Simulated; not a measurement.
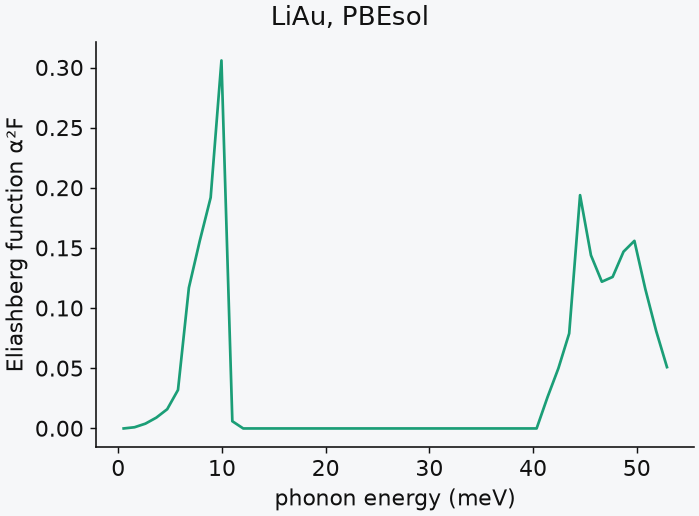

The figure shows the Eliashberg function α²F against phonon energy for LiAu, space group Pm-3m (No. 221).

Cell as given: a = 3.057 Å, b = 3.057 Å, c = 3.057 Å, α = 90.00°, β = 90.00°, γ = 90.00°; 2 atoms.

Calculation: plane-wave density functional theory, PAW datasets, Methfessel-Paxton smearing 0.2 eV: Eliashberg function alpha2F from a displaced supercell, averaged over each step of the axis. Level: PBEsol, no spin polarisation.

| setting | value |
| --- | --- |
| PAW set | soft_2 |
| wave cutoff | 420 eV |
| k mesh | 12×12×12 |
| supercell | (2, 2, 2) |
| fine mesh | 24×24×24 |

> Where are the peaks of the Eliashberg function, and where does it end?

The strongest peak lies near 9.9 meV, with others near 44.5 and 49.8 meV; the spectrum ends near 53.4 meV.

Caveats: no spin-orbit coupling, which matters for these elements; not converged in the fine mesh; small supercell, couplings not converged in it.

The PBEsol phonon run behind this needed 91 s of wall time on 8 threads of Intel Xeon at 2.5 GHz (Skylake/Cascade Lake), with a peak memory of 2.1 GiB. The host was shared, and the program was a development build.
